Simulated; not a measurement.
# Run report: TaSi₂, geometry relaxation

The run: geometry relaxation of TaSi₂ (P6₄22, 9 atoms in the cell). Method and program: DFT PBEsol, scalar-relativistic, plane waves, PAW, no spin polarisation.

The structure derives from an entry of the Crystallography Open Database. It belongs to a series of runs on one base structure; here: strain along c alone, the other axes held, atoms relaxed: +2.0 %. Figures and captions count atoms from 1; the log counts them from 0 in places.

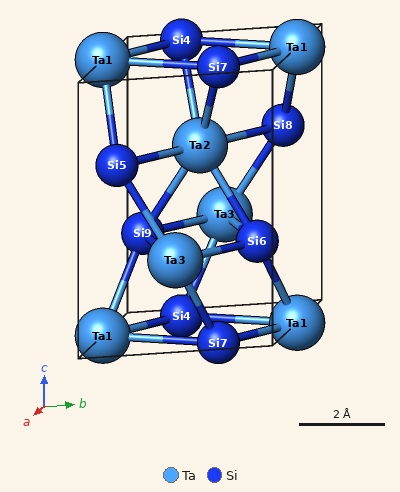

*The structure as given in the input (ball-and-stick view of the cell of the calculation, seen slightly off an axis; atoms are numbered from 1 in the order of the input). An atom can appear more than once, as a periodic image.*

Input:
```yaml
crystal:
  lattice:
    - [4.7609902416, 0.0, 0.0]
    - [-2.3804951208, 4.1231384964, 0.0]
    - [0.0, 0.0, 6.6872658962]
  atoms:
    - { symbol: Ta, position: [0.5, 0.0, 0.0] }
    - { symbol: Ta, position: [0.5, 0.5, 0.6666666667] }
    - { symbol: Ta, position: [0.0, 0.5, 0.3333333333] }
    - { symbol: Si, position: [0.1592827538, 0.3185655076, 0.0] }
    - { symbol: Si, position: [0.8407172462, 0.1592827538, 0.6666666667] }
    - { symbol: Si, position: [0.6814344924, 0.8407172462, 0.3333333333] }
    - { symbol: Si, position: [0.8407172462, 0.6814344924, 0.0] }
    - { symbol: Si, position: [0.1592827538, 0.8407172462, 0.6666666667] }
    - { symbol: Si, position: [0.3185655076, 0.1592827538, 0.3333333333] }
basis:
  ecutwfc: 420
kpoints:
  mp_grid: { grid: [12, 12, 6] }
hamiltonian:
  xc: pbesol
scf:
  occupations: { method: gaussian, width: 0.1 }
output:
  forces: true
  stress: true
  eigenvalues: true
  write_density: true
  write_potential: true
  elf: true
  volumetric_format: npy
relax:
  adjacent_minimum: "off"
  f_tol: 0.008
  max_steps: 40
```

Run on 2 threads of AMD EPYC (Zen 3), 64 GiB of memory available, shared host.

Launched with:
```bash
dft run input.yaml --threads 2 --pin off --max-ram 5120MiB --backend cpu --events-out ev --progress --plain --runs-dir out
```

Log:
```
Warning: output.stress: scf.convergence.dr2_threshold = 6.4e-8 eV (the default of a walk held to its f_tol) is looser than the 9e-10 eV advised for a printed stress (1e-10 eV for each atom of the cell: 9). What an SCF threshold leaves in a stress goes as its square root, and in the free energy as the threshold itself, and one threshold admits the most on a small cell: of the crystals measured, under no hybrid functional and no lock of the moments, on runs that ended without the residual-converged pass, on stresses that held no estimate of that error, the worst erred by over 100 MPa in a component at 1e-7 eV an atom and by under 5 at 1e-10. Every solve of this run answers to scf.convergence.dr2_threshold, and the tensor of one is reported: a single SCF on the reported geometry and on this run's grids (its basis.xc_grid and basis.ecutrho_ratio typed), with scf.convergence.dr2_threshold at 9e-10 eV or tighter, prints it and tightens no other solve. Else set scf.convergence.dr2_threshold to 9e-10 eV or tighter. The threshold is an SCF's pass mark: one that does not reach it within its budget of iterations ends unconverged, or closes short of it on a stop that the run arms, and scf.convergence.dr2_threshold's page says what that costs each kind of run
Engine: dft, x86_64-unknown-linux-gnu
Pseudopotentials: kind: paw
Pseudopotential: Ta, paw, valence charge 13, recommended cutoff 420 eV (normal), Ta.paw
Pseudopotential: Si, paw, valence charge 4, recommended cutoff 420 eV (normal), Si.paw
Functional definition: PBEsol
  exchange = pbesol_x
  correlation = pbesol_c
Crystal: 9 atoms, lattice volume = 131.273 Å³
Basis set: ecut = 420 eV, 2561 PW (Γ), exchange–correlation on 64×64×90 points (8 copies of the dense FFT grid, shifted against one another)
Bands: 41, of which v1, the nominal top of the filled ones, is band 32 counted from 1 (31 counted from 0)
Symmetry: 12 space group operations
Space group: P6422 (ITA 181), of the structure as read, at distance tolerance 5.1e-5 Å
k-points: 76 of 864 (time reversal used)
Non-local potential: Ta, projectors of the file, l = 0: 3, l = 1: 2, l = 2: 2, l = 3: 1
Non-local potential: Si, projectors of the file, l = 0: 2, l = 1: 2, l = 2: 2
PAW form: soft (Blöchl's): semilocal exchange-correlation on the pseudo side does not see the compensation charge
PAW frozen core: Ta, regenerated for the run's functional, and the local potential with it (the file was generated under x = pbe(κ = 0.804, μ = 0.2195149727645171), c = pbe(β = 0.06672455060314922))
PAW frozen core: Si, regenerated for the run's functional, and the local potential with it (the file was generated under x = pbe(κ = 0.804, μ = 0.2195149727645171), c = pbe(β = 0.06672455060314922))
PAW one-centre angular grid: Ta, 590 points (default); XC on 64 Gauss nodes
PAW one-centre angular grid: Si, 110 points (default); XC on 64 Gauss nodes
Initial density: superposition of atomic densities (neutral atoms: chi_scale 0, normalization atom), corrected by the library's trained network
Initial wavefunctions: pseudopotential atomic-orbital guess
Functional: x = pbesol(κ = 0.804, μ = 0.12345679012345678), c = pbesol(β = 0.046)
SCF iter   1: F=—  HF=-33153.639467 eV  |F-HF|=—  |Δ(HF+E_count)|=         —  Δρ=5.22e-3  dr2=4.88e-2  ethr=1.77e-3  ⟨swp⟩=6.9  Hψ=14615  notcnv=0
preconditioner: auto → Kerker (q_TF=auto, 2.414 Å⁻¹)  [metal: Δε(μ)=0.019 eV  Ē_g=7.264 eV  σ=0.100 eV  W_gap=0.11  n_scr=22 (ndim 8)  ℏωp=20.2 eV  f_vac=0.000  D(μ)=4.13/eV (n_scr^D=22)]
SCF iter   2: F=—  HF=-33153.631963 eV  |F-HF|=—  |Δ(HF+E_count)|=   7.50e-3  Δρ=2.56e-3  dr2=7.09e-3  ethr=7.75e-5  ⟨swp⟩=2.1  Hψ=4098  notcnv=0
SCF iter   3: F=—  HF=-33153.631248 eV  |F-HF|=—  |Δ(HF+E_count)|=   7.15e-4  Δρ=6.91e-4  dr2=4.41e-4  ethr=1.13e-5  ⟨swp⟩=2.0  Hψ=3661  notcnv=0
SCF iter   4: F=—  HF=-33153.631359 eV  |F-HF|=—  |Δ(HF+E_count)|=   1.12e-4  Δρ=8.88e-5  dr2=1.04e-5  ethr=7.00e-7  ⟨swp⟩=2.0  Hψ=4071  notcnv=0
iter 5 did not close the SCF: its close was put off for the readings that it lacked (scf_convergence_deferred on its scf_iter line)
SCF iter   5: F=-33153.631358 eV  HF=-33153.631358 eV  |F-HF|=1.60e-7  |Δ(HF+E_count)|=   1.59e-6  Δρ=1.12e-5  dr2=2.49e-7  ethr=1.65e-8  ⟨swp⟩=2.0  Hψ=4393  notcnv=0
SCF iter   6: F=-33153.631358 eV  HF=-33153.631358 eV  |F-HF|=5.92e-9  |Δ(HF+E_count)|=   4.73e-8  Δρ=2.22e-6  dr2=9.19e-9  ethr=3.96e-10  ⟨swp⟩=12.4  Hψ=22459  notcnv=0
SCF 1 converged in 6 iterations: F = -33153.631358 eV  dr2 = 9.19e-9
  greatest PAW one-centre occupation: 1.000 electrons in one spin orbital (limit 2), on the Ta atom at site 1 (counted from 0), in its partial waves of l = 0
relax step   1: F+E_penalty+E_count = -33153.63135772 eV  Δ(F+E_penalty+E_count) = +0.000e0 eV  max|allowed force component| = 6.443e-2 eV/Å  Δτ_max = 0.0000 Å  (6 SCF iters, dr2 threshold 1.60e-6 eV, accepted)
Initial density: handed on by an earlier stage of this run
Initial wavefunctions: those handed on with the density
iter 1 solved again at ethr=3.30e-7 eV; its pass at ethr=3.10e-3 eV (dr2=2.08e-4 eV) is discarded
SCF iter   1: F=—  HF=-33153.632226 eV  |F-HF|=—  |Δ(HF+E_count)|=         —  Δρ=3.07e-4  dr2=2.14e-4  ethr=3.30e-7  ⟨swp⟩=2.3  Hψ=9401  notcnv=0  defer=54
preconditioner: auto → Kerker (q_TF=auto, 2.414 Å⁻¹)  [metal: Δε(μ)=0.014 eV  Ē_g=7.281 eV  σ=0.100 eV  W_gap=0.08  n_scr=22 (ndim 8)  ℏωp=20.2 eV  f_vac=0.000  D(μ)=4.25/eV (n_scr^D=34)]
SCF iter   2: F=—  HF=-33153.632328 eV  |F-HF|=—  |Δ(HF+E_count)|=   1.02e-4  Δρ=1.78e-4  dr2=7.17e-5  ethr=3.30e-7  ⟨swp⟩=1.0  Hψ=2894  notcnv=0  defer=54
SCF iter   3: F=—  HF=-33153.632306 eV  |F-HF|=—  |Δ(HF+E_count)|=   2.21e-5  Δρ=2.56e-5  dr2=2.03e-6  ethr=1.14e-7  ⟨swp⟩=2.0  Hψ=4154  notcnv=0  defer=54
SCF iter   4: F=-33153.632305 eV  HF=-33153.632305 eV  |F-HF|=3.10e-8  |Δ(HF+E_count)|=   5.51e-7  Δρ=8.75e-6  dr2=8.01e-8  ethr=4.12e-10  ⟨swp⟩=14.4  Hψ=22931  notcnv=0
SCF 2 converged in 4 iterations: F = -33153.632305 eV  dr2 = 8.01e-8
relax step   2: F+E_penalty+E_count = -33153.63230526 eV  Δ(F+E_penalty+E_count) = -9.475e-4 eV  max|allowed force component| = 2.495e-4 eV/Å  Δτ_max = 0.0049 Å  (4 SCF iters, dr2 threshold 2.59e-7 eV, accepted)
iter 1 solved again at ethr=1.32e-10 eV; its pass at ethr=3.10e-3 eV (dr2=8.29e-8 eV) is discarded
SCF iter   1: F=—  HF=-33153.632165 eV  |F-HF|=—  |Δ(HF+E_count)|=         —  Δρ=9.09e-6  dr2=8.34e-8  ethr=1.32e-10  ⟨swp⟩=1.0  Hψ=8056  notcnv=0
preconditioner: auto → Kerker (q_TF=auto, 2.414 Å⁻¹)  [metal: Δε(μ)=0.015 eV  Ē_g=7.282 eV  σ=0.100 eV  W_gap=0.08  n_scr=22 (ndim 8)  ℏωp=20.2 eV  f_vac=0.000  D(μ)=4.24/eV (n_scr^D=22)]
SCF iter   2: F=—  HF=-33153.632305 eV  |F-HF|=—  |Δ(HF+E_count)|=   1.40e-4  Δρ=5.44e-6  dr2=3.51e-8  ethr=1.02e-10  ⟨swp⟩=6.0  Hψ=17735  notcnv=0
SCF iter   3: F=-33153.632305 eV  HF=-33153.632305 eV  |F-HF|=1.08e-9  |Δ(HF+E_count)|=   7.22e-9  Δρ=1.19e-6  dr2=2.06e-9  ethr=5.58e-11  ⟨swp⟩=5.8  Hψ=17037  notcnv=0
SCF 3 converged in 3 iterations: F = -33153.632305 eV  dr2 = 2.06e-9
  greatest PAW one-centre occupation: 1.000 electrons in one spin orbital (limit 2), on the Ta atom at site 2 (counted from 0), in its partial waves of l = 0
relax step   3: F+E_penalty+E_count = -33153.63230527 eV  Δ(F+E_penalty+E_count) = -1.386e-8 eV  max|allowed force component| = 2.162e-4 eV/Å  Δτ_max = 0.0000 Å  (3 SCF iters, accepted)
```

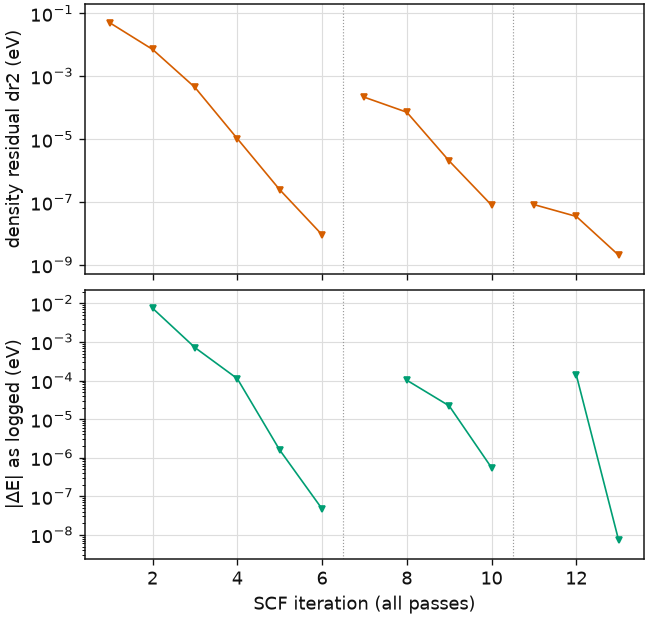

*Convergence of the self-consistent field: density residual dr2 and size of the energy change against the SCF iteration. The dotted lines part the SCF passes of the relaxation: geometry steps, rejected trials and re-solves on a re-selected basis.*

The passes take 6, 4 and 3 iterations.

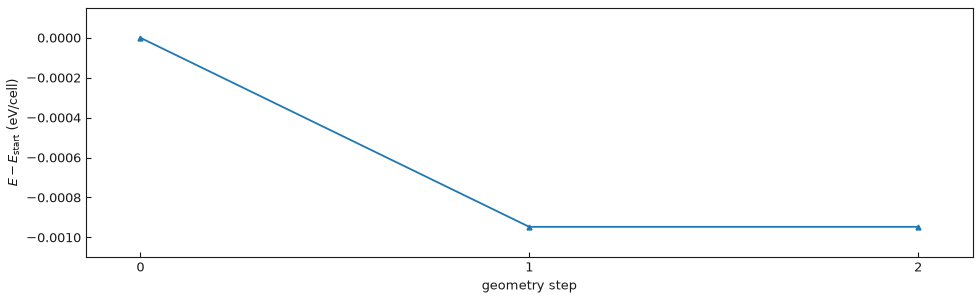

*Progress of the relaxation, step by step (the first geometry is step 0 here and step 1 in the log).*

The largest moves, 0.005 Å, are those of Si4, Si5, Si6, Si7, Si8 and Si9. Ta stays in place. The cell doesn't change. Among the contacts that change: Ta1–Si4 2.810 → 2.805 Å. The space group stays P6_422 (No. 181). After 2 geometry steps the energy has fallen by 0.9 meV per cell of the calculation. Largest force component: 0.064 eV/Å at the start, 0.00022 eV/Å at the end. (Atoms are counted from 1 in the order of the input.)

```
SCF converged after 3 iterations
Free energy (F): -33153.632305 eV
Harris-Foulkes:  -33153.632305 eV  (|F-HF|=1.08e-9)
Internal energy: -33153.611090 eV  (E = F + TS)
E sigma→0 (E₀):  -33153.621698 eV
Entropy (-TS):   -0.021215 eV (-2.357 meV/atom)
Fermi energy:    14.953872 eV
--- Per-component energies (eV) ---
  E_band       = -269.280494
  E_kinetic    = 1359.817395
  E_local      = -2357.837959  (includes V_loc(G=0)·N_el)
  E_nonlocal   = 203.901331
  E_hartree    = 897.437459
  E_xc         = -990.547387
  E_vxc        = -907.560675  (∫ρ·V_xc dr)
  E_paw        = -27811.928622  (= ΣΔE_a)
  E_vpaw       = -362.474801  (= ΣTr[D̂ρ^β])
  E_aug_tail   = 0.000513  (compensation charges beyond the density's cutoff)
  E_ewald      = -4455.284123
  E_core_change = 0.830303  (= ΣΔE_core)
  E_smearing   = -0.021215  (= −TS)
  E_closure    = 0.000000  (closes the sum)
  Σ components = -33153.632305   (vs F -33153.632305, Δ=0.00e0)
--- Forces (eV/Å), atoms counted from 1 ---
  atom   1  Ta     0.00000000     0.00000000     0.00000000
  atom   2  Ta    -0.00000000     0.00000000     0.00000000
  atom   3  Ta     0.00000000     0.00000000     0.00000000
  atom   4  Si     0.00000000     0.00021619     0.00000000
  atom   5  Si    -0.00018723     0.00010810    -0.00000000
  atom   6  Si    -0.00018723    -0.00010810     0.00000000
  atom   7  Si     0.00000000    -0.00021619     0.00000000
  atom   8  Si     0.00018723    -0.00010810    -0.00000000
  atom   9  Si     0.00018723     0.00010810    -0.00000000
  max |Σ_I F_I| component: 5.52e-17 eV/Å
--- Stress (GPa, compression-positive) ---
       -1.882908       0.000000       0.000000
       -0.000000      -1.882908      -0.000000
        0.000000      -0.000000      -8.656296
  P = ⅓ Tr σ = -4.1407 GPa (-41.407 kbar)
--- Band table (eV; the first three rows and the last of 76) ---
  k-point 0: bands = ["-52.6722", "-52.6580", "-52.6580", "-19.3652", "-19.3652", "-19.3434", "-19.2798", "-19.2798", "-19.2063", "-19.1881", "-19.1839", "-19.1839", "1.6582", "4.8589", "4.8589", "8.4972", "9.1545", "9.1545", "9.1872", "9.1872", "10.2644", "11.0243", "11.0243", "11.3874", "12.2874", "12.2874", "12.5490", "12.5490", "12.6843", "12.8099", "12.8099", "13.5158", "15.5709", "17.9777", "17.9777", "18.1845", "18.4766", "18.5948", "18.7997", "18.7997", "18.8666"]
  k-point 1: bands = ["-52.6716", "-52.6611", "-52.6555", "-19.3908", "-19.3390", "-19.3327", "-19.2829", "-19.2812", "-19.2132", "-19.1977", "-19.1898", "-19.1682", "1.7631", "4.0125", "5.7016", "8.5847", "8.9244", "9.0643", "9.4859", "9.4997", "10.1811", "10.2427", "10.8093", "11.1067", "12.3627", "12.5295", "12.6452", "12.7266", "12.8116", "12.9245", "13.1000", "13.4793", "15.9266", "17.2862", "17.8088", "18.3958", "18.4139", "18.5395", "18.8078", "18.8405", "18.8547"]
  k-point 2: bands = ["-52.6700", "-52.6644", "-52.6539", "-19.4072", "-19.3266", "-19.2969", "-19.2917", "-19.2861", "-19.2328", "-19.2031", "-19.1946", "-19.1567", "2.0727", "3.2313", "6.4502", "8.7523", "8.8349", "9.1225", "9.1835", "9.8011", "10.1718", "10.2124", "10.2310", "10.5320", "12.2928", "12.4107", "12.5203", "12.7212", "13.0001", "13.0899", "13.3938", "14.4993", "16.4474", "17.3900", "17.4759", "17.8569", "18.3050", "18.4906", "18.5409", "18.8230", "19.0356"]
  k-point 75: bands = ["-52.6673", "-52.6604", "-52.6604", "-19.3915", "-19.3765", "-19.3765", "-19.2610", "-19.2610", "-19.2131", "-19.1860", "-19.1860", "-19.1725", "4.6229", "4.6229", "5.1219", "5.9626", "5.9626", "7.0326", "9.7286", "10.0785", "10.0785", "10.3384", "12.1061", "12.1061", "12.4363", "12.4363", "12.5296", "12.6470", "14.2973", "14.2973", "14.7945", "14.7945", "15.8166", "16.4798", "16.4798", "17.2340", "17.8328", "17.8328", "18.3201", "18.3201", "18.4992"]
--- Relaxed structure (3 steps of the walk, 3 accepted, 0 SCFs on fresh bases) ---
  F+E_penalty+E_count = -33153.63230527 eV   max|allowed force component| = 2.162e-4 eV/Å
  atoms:
    - { symbol: Ta, position: [0.49999999999999994, 1.1686913564431003e-20, 7.466656455978431e-36] }
    - { symbol: Ta, position: [0.49999999999999994, 0.49999999999999994, 0.6666666666666665] }
    - { symbol: Ta, position: [0.0, 0.49999999999999994, 0.33333333333333326] }
    - { symbol: Si, position: [0.15987722334994253, 0.31975444669988506, -1.1733317287966102e-35] }
    - { symbol: Si, position: [0.8401227766500574, 0.15987722334994253, 0.6666666666666665] }
    - { symbol: Si, position: [0.6802455533001148, 0.8401227766500574, 0.33333333333333326] }
    - { symbol: Si, position: [0.8401227766500574, 0.6802455533001148, -1.1733317287966102e-35] }
    - { symbol: Si, position: [0.15987722334994253, 0.8401227766500574, 0.6666666666666665] }
    - { symbol: Si, position: [0.31975444669988506, 0.15987722334994253, 0.33333333333333326] }
```

Trajectory as extended XYZ (Å, eV, eV/Å), 3 frames, from step=1 to step=3:
```
9
Lattice="4.7610 0.0000 0.0000 -2.3805 4.1231 0.0000 0.0000 0.0000 6.6873" Properties=species:S:1:pos:R:3:forces:R:3 step=1 energy=-33153.63136
Ta    2.3805    0.0000    0.0000    0.0000   0.0000   0.0000
Ta    1.1902    2.0616    4.4582    0.0000   0.0000   0.0000
Ta   -1.1902    2.0616    2.2291    0.0000   0.0000   0.0000
Si    0.0000    1.3135    0.0000    0.0000   0.0644   0.0000
Si    3.6235    0.6567    4.4582   -0.0558   0.0322   0.0000
Si    1.2430    3.4664    2.2291   -0.0558  -0.0322   0.0000
Si    2.3805    2.8096    0.0000    0.0000  -0.0644   0.0000
Si   -1.2430    3.4664    4.4582    0.0558  -0.0322   0.0000
Si    1.1375    0.6567    2.2291    0.0558   0.0322   0.0000
9
Lattice="4.7610 0.0000 0.0000 -2.3805 4.1231 0.0000 0.0000 0.0000 6.6873" Properties=species:S:1:pos:R:3:forces:R:3 step=2 energy=-33153.63230
Ta    2.3805    0.0000    0.0000    0.0000   0.0000   0.0000
Ta    1.1902    2.0616    4.4582    0.0000   0.0000   0.0000
Ta   -1.1902    2.0616    2.2291    0.0000   0.0000   0.0000
Si    0.0000    1.3184    0.0000    0.0000   0.0003   0.0000
Si    3.6192    0.6592    4.4582   -0.0002   0.0001   0.0000
Si    1.2387    3.4639    2.2291   -0.0002  -0.0001   0.0000
Si    2.3805    2.8047    0.0000    0.0000  -0.0003   0.0000
Si   -1.2387    3.4639    4.4582    0.0002  -0.0001   0.0000
Si    1.1418    0.6592    2.2291    0.0002   0.0001   0.0000
9
Lattice="4.7610 0.0000 0.0000 -2.3805 4.1231 0.0000 0.0000 0.0000 6.6873" Properties=species:S:1:pos:R:3:forces:R:3 step=3 energy=-33153.63230
Ta    2.3805    0.0000    0.0000    0.0000   0.0000   0.0000
Ta    1.1902    2.0616    4.4582    0.0000   0.0000   0.0000
Ta   -1.1902    2.0616    2.2291    0.0000   0.0000   0.0000
Si    0.0000    1.3184    0.0000    0.0000   0.0002   0.0000
Si    3.6192    0.6592    4.4582   -0.0002   0.0001   0.0000
Si    1.2387    3.4639    2.2291   -0.0002  -0.0001   0.0000
Si    2.3805    2.8047    0.0000    0.0000  -0.0002   0.0000
Si   -1.2387    3.4639    4.4582    0.0002  -0.0001   0.0000
Si    1.1418    0.6592    2.2291    0.0002   0.0001   0.0000
```

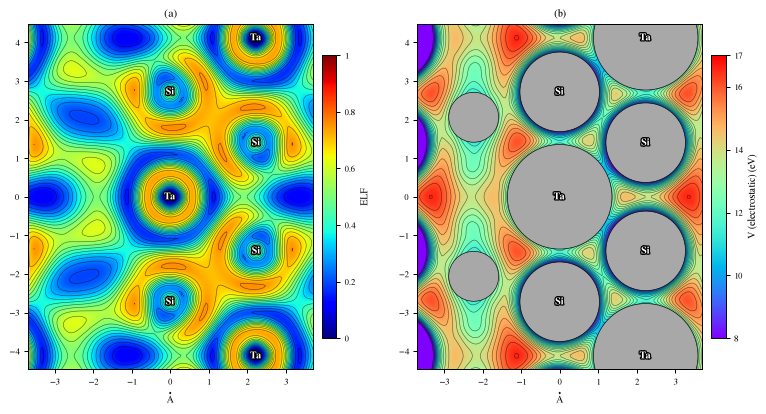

*(a) ELF; (b) electrostatic potential (local pseudopotential plus Hartree) felt by an electron on the (110) plane of the conventional cell. Grey discs, where drawn, cover atomic cores.*

Atoms in the plane: Ta and Si. Ta–Si (2.63 Å): the ELF is about 0.40 at the midpoint. Ta–Si (2.72 Å): the ELF is about 0.40 at the midpoint. The strong features right at Ta lie inside the PAW spheres (semicore, d or f shells) and say nothing about bonding. Outside the cores the potential energy rises away from the atoms and is highest about 1.8 Å from the nearest atoms; outside the discs it spans about 8 eV, and its zero is arbitrary. The plotted fields are those of the smooth pseudo-waves, so they aren't physical inside the PAW spheres.

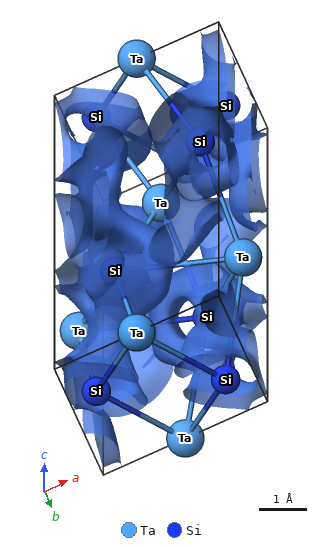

*Isosurface of the ELF at 0.6 (blue), seen at an oblique angle. Core shells and regions of very low density are left out. Sticks mark near contacts. The outline is the cell set on symmetry axes.*

Values along some short contacts: Ta–Si (2.63 Å): the ELF is about 0.40 at the midpoint. Ta–Si (2.72 Å): the ELF is about 0.40 at the midpoint.

Results in brief:

```json
{"quantity": "outcome", "value": "converged"}
{"quantity": "space group (tolerance 0.01 Å)", "value": "P6₄22 (181)"}
{"quantity": "electrons treated", "value": "63"}
{"quantity": "free energy", "value": "−33153.6323 eV"}
{"quantity": "Fermi energy", "value": "14.954 eV"}
{"quantity": "gap on the k-point mesh", "value": "none (metallic)"}
{"quantity": "pressure", "value": "−4.14 GPa"}
{"quantity": "final volume", "value": "131.27 Å³"}
{"quantity": "largest force (length of the vector) at the end", "value": "under 0.001 eV/Å"}
{"quantity": "final cell", "value": "a = 4.761 Å, b = 4.761 Å, c = 6.687 Å, α = 90.00°, β = 90.00°, γ = 120.00°"}
{"quantity": "wall time", "value": "68 s (CPU time 2.2 min)"}
{"quantity": "peak memory", "value": "0.67 GiB"}
```

The program warns: the SCF threshold is looser than advised for the printed stress. Spin–orbit coupling is left out, which matters for Ta.
